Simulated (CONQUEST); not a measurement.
# A series of single points on SbAs

System: SbAs (12 atoms in the cell).
Method: Kohn-Sham DFT of a periodic cell, PBE, PseudoDojo NC PBE, no spin polarisation (CONQUEST 1.3).

The 7 runs differ only in the geometry, by an even scaling of the cell at fixed fractional positions. The structure derives from a Materials Project entry.

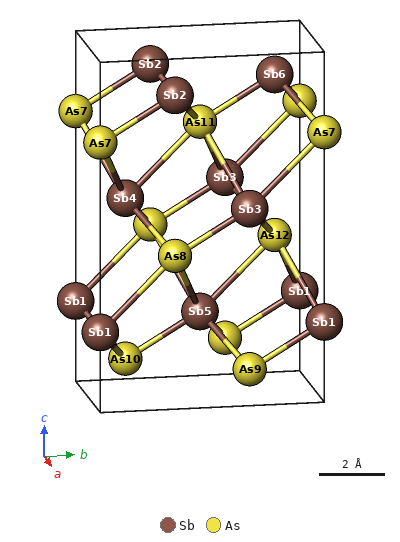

Figure 1. The structure of run 4 (ball-and-stick view of the cell of the calculation, seen slightly off an axis; atoms are numbered from 1 in the order of the input).

## Input of run 4
```
IO.Title SbAs
IO.Coordinates coords.dat
IO.FractionalAtomicCoords T
IO.Iprint 2
IO.Iprint_init 1
General.NumberOfSpecies 2
General.PseudopotentialType hamann
AtomMove.TypeOfRun static
AtomMove.FullStress T
Grid.PointsAlongX 40
Grid.PointsAlongY 72
Grid.PointsAlongZ 108
DM.SolutionMethod diagon
Diag.MPMesh T
Diag.GammaCentred T
Diag.MPMeshX 7
Diag.MPMeshY 4
Diag.MPMeshZ 3
Diag.kT 0.00183747
minE.SCTolerance 1e-6
SC.MaxIters 100
IO.AtomChargeOutput T
%block ChemicalSpeciesLabel
1 121.750 Sb
2 74.920 As
%endblock
```

Command:
```bash
OMP_NUM_THREADS=1 Conquest
```

Lattice vectors (Å) and fractional positions of run 4:
```
   4.065428    0.000000    0.000000
   0.000000    7.041528    0.000000
   0.000000    0.000000   11.149783
Sb  0.000000  0.000000  0.229098
Sb  0.000000  0.333333  0.895765
Sb  0.000000  0.666667  0.562432
Sb  0.500000  0.166667  0.562432
Sb  0.500000  0.500000  0.229098
Sb  0.500000  0.833333  0.895765
As  0.000000  0.000000  0.770900
As  0.000000  0.333333  0.437566
As  0.000000  0.666667  0.104233
As  0.500000  0.166667  0.104233
As  0.500000  0.500000  0.770900
As  0.500000  0.833333  0.437566
```

Run 6 has the same physical settings and fractional positions; its lattice vectors (Å) are:
```
   4.118927    0.000000    0.000000
   0.000000    7.134191    0.000000
   0.000000    0.000000   11.296507
```

## Results, with one run withheld

| run | volume per atom (Å³) | free energy per atom, from the lowest run given (meV) | pressure (GPa) |
| --- | --- | --- | --- |
| 1 | 25.003 | 49.92 | 6.91 |
| 2 | 25.535 | 29.89 | 5.18 |
| 3 | 26.067 | 15.09 | 3.64 |
| 4 | 26.599 | 5.26 | 2.24 |
| 5 | 27.131 | 0.00 | 0.90 |
| 6 | 27.663 | ? | ? |
| 7 | 28.194 | 1.08 | −1.24 |

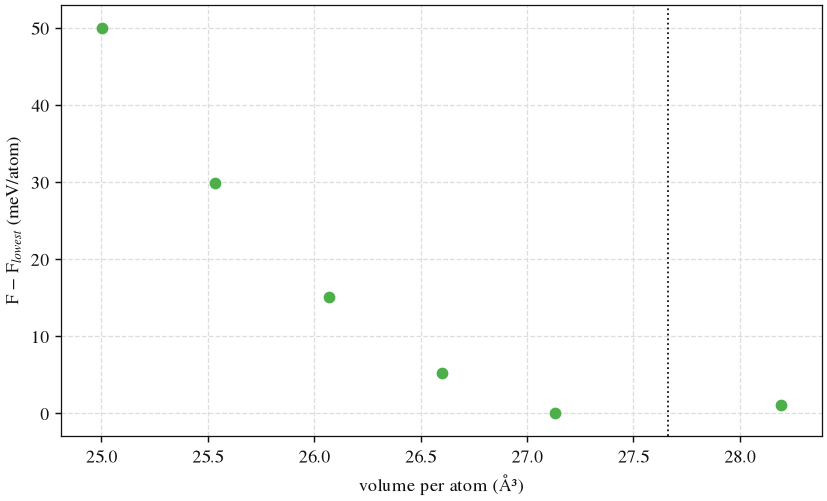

Figure 2. Free energy per atom of the runs given; the dotted line marks run 6.

Fit the runs given and predict run 6.

A cubic polynomial in V^(−2/3) (the Birch–Murnaghan form), fitted to the 6 runs given, misses them by at most 0.05 meV per atom. With x = V^(−2/3) − 0.11282 Å⁻², it reads F = 8.6245 + 6138.7 x + 9.3845e+05 x² − 9.1715e+05 x³ (meV per atom). At run 6 it gives −1.33 meV per atom, and the run itself gives −1.19. The slope of the fit gives a pressure −dF/dV of −0.19 GPa there, and the run prints −0.17 GPa. The fit has its minimum at 27.574 Å³ per atom, where V d²F/dV² gives 58.7 GPa. Cell shape and fractional positions are held, so this is the stiffness under even scaling; the relaxed bulk modulus wasn't computed.

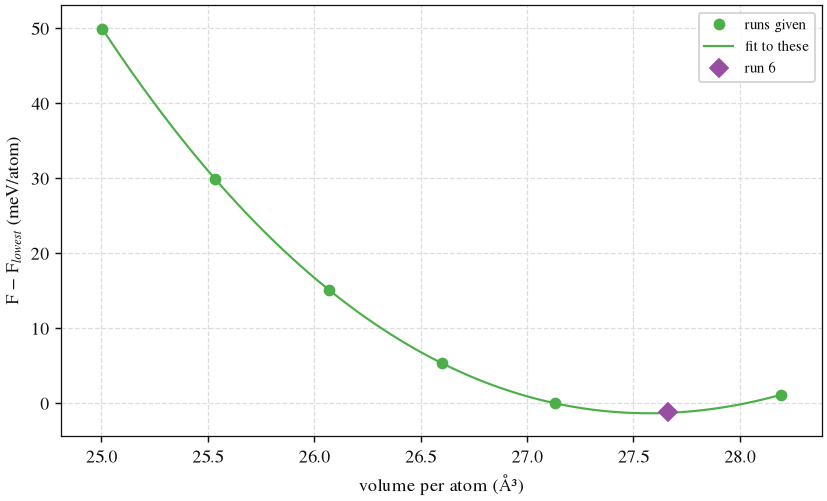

Figure 3. The fit and the withheld run.

## Some lines of the output (run 6)
```
[...]
          DFT Total Energy                 :     -1181.982185179987027 Ha
          Free Energy (E-TS)               :     -1182.009693240905335 Ha
          DFT Total Energy                 :     -1182.000736605024713 Ha
          Free Energy (E-TS)               :     -1182.007010417604079 Ha
          DFT Total Energy                 :     -1182.004433546699147 Ha
          Free Energy (E-TS)               :     -1182.006309331377679 Ha
          DFT Total Energy                 :     -1182.005524718451397 Ha
          Free Energy (E-TS)               :     -1182.006305411047606 Ha
          DFT Total Energy                 :     -1182.005529645752176 Ha
          Free Energy (E-TS)               :     -1182.006304727574161 Ha
          DFT Total Energy                 :     -1182.005529526228656 Ha
      | Free Energy as E-TS      =     -1182.006304727574161 Ha
      |* DFT total energy        =     -1182.005529526228656 Ha
    force: Average pressure:     -0.16971941 GPa
```

Notes: With a small basis of atomic orbitals these values can differ much from converged plane-wave results.

Time and hardware: 7 timed runs behind this (PBE equation of state) needed 1.7 to 2 min of wall time each (median 1.9 min), on one thread of Intel Xeon Platinum 8559C (Emerald Rapids). The hosts were shared with other jobs, which can slow a run.
